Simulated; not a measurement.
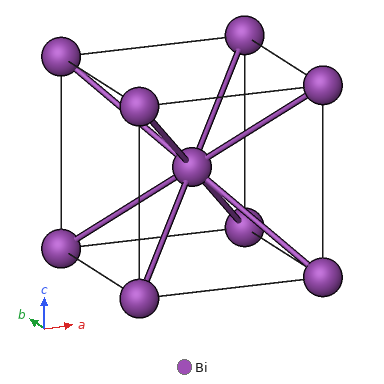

System: Bi, space group Im-3m (No. 229). The picture shows the conventional cell.

The given structure:
```yaml
crystal:
  lattice:
    - [-1.98020, 1.98020, 1.98020]
    - [1.98020, -1.98020, 1.98020]
    - [1.98020, 1.98020, -1.98020]
  atoms:
    - { symbol: Bi, position: [0.00000, 0.00000, 0.00000] }
```

Computed with an electronic-structure code: third-order Birch-Murnaghan fit to density functional energies at scaled volumes of the given relaxed cell, shape and atoms relaxed at each volume (as far as symmetry leaves them free); energies count from the fitted minimum; plane waves with PAW datasets, Γ-centred k mesh. Level: r2SCAN, no spin polarisation.

```
       setting     value
   wave cutoff    500 eV
        k mesh  16×16×16
   occupations  Gaussian
smearing width    0.1 eV
```

Predict the energy above the minimum and pressure against volume. The volume takes the values 29.195, 30.127, 31.059, 31.991, 32.922 Å³/atom.

A third-order Birch–Murnaghan fit gives V0 = 31.04 Å³/atom, B0 = 54.7 GPa and B′ = 5.6. The energy above the minimum is 21.3 meV/atom at volume 29.195 Å³/atom and 17.2 meV/atom at 32.922 Å³/atom; the lowest computed point is at volume 31.059 Å³/atom (0.0 meV/atom), and no other minimum shows among the points. The pressure falls from 3.99 GPa at volume 29.195 Å³/atom to −2.72 GPa at 32.922 Å³/atom, and changes sign near 31.07 Å³/atom. The solid is metallic at every point.

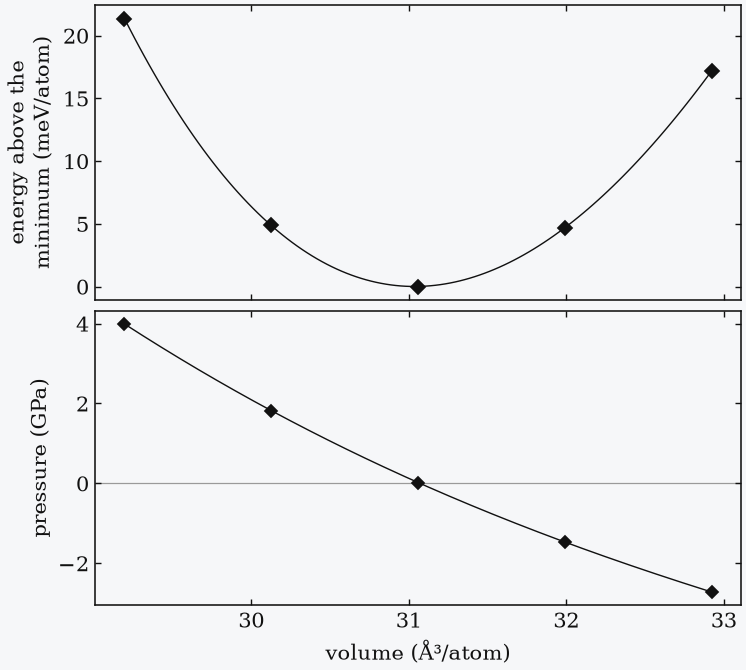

Wall-clock times, where recorded: r2SCAN single point (4 runs), 6.9 to 8.9 s each; r2SCAN cell relaxation, 25 s. They ran on one thread of Arm Neoverse V1. Launch command: `dft run input.yaml --threads 1 --pin off --max-ram 2560MiB --backend cpu --events-out ev --progress --plain --runs-dir out`. Each time covers all that its run computed. The hosts were shared with other jobs. The program was a development build.
